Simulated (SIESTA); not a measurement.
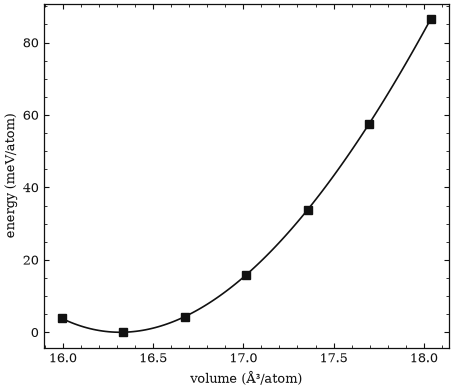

The picture above shows the energy against volume for HfS, space group P-6m2 (No. 187).

Cell as given: a = 3.385 Å, b = 3.385 Å, c = 3.429 Å, α = 90.00°, β = 90.00°, γ = 120.00°; 2 atoms.

How it was computed, with SIESTA 5.4.2: DFT in numerical atomic orbitals with pseudopotentials, no spin polarisation; energies at scaled volumes of the given cell, shape and fractions fixed, counted from the fit's minimum, third-order Birch-Murnaghan fit. Level: LDA.

k mesh 9×9×8; occupations Fermi–Dirac; smearing width 0.05 eV; potentials PseudoDojo 0.4 standard, converted to PSML, two zetas on semicore shells; program settings basis DZP, mesh cutoff 800 Ry.

This calculation gives: equilibrium volume 16.32 Å³/atom and bulk modulus 184 GPa.

Now the level changes from LDA to PBEsol. How do these quantities change?

The equilibrium volume rises from 16.32 to 16.74 Å³/atom (+2.6 %) and the bulk modulus falls from 184 to 172 GPa (−6.5 %).

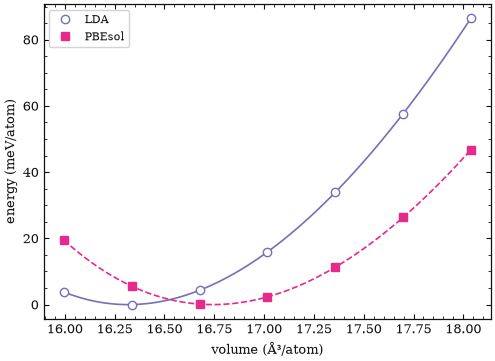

The two results together.

For both, limits of the calculation: mulliken charges of long orbitals; short basis over semicore shells; the atomic fractions, and in a volume scan the shape, are frozen while scaling, which makes layered, chain and framework solids too stiff.

V0 and the bulk modulus come from third-order Birch–Murnaghan fits.

Wall-clock times with 2 atoms in the input: PBEsol single point (7 runs), 50 to 54 s each; LDA single point (7 runs), 52 to 57 s each; PBEsol equation of state, 6 min; LDA equation of state, 6.3 min. They ran on one thread of Arm Neoverse V1. This isn't a like-for-like benchmark. The hosts were shared with other jobs, which can slow a run.
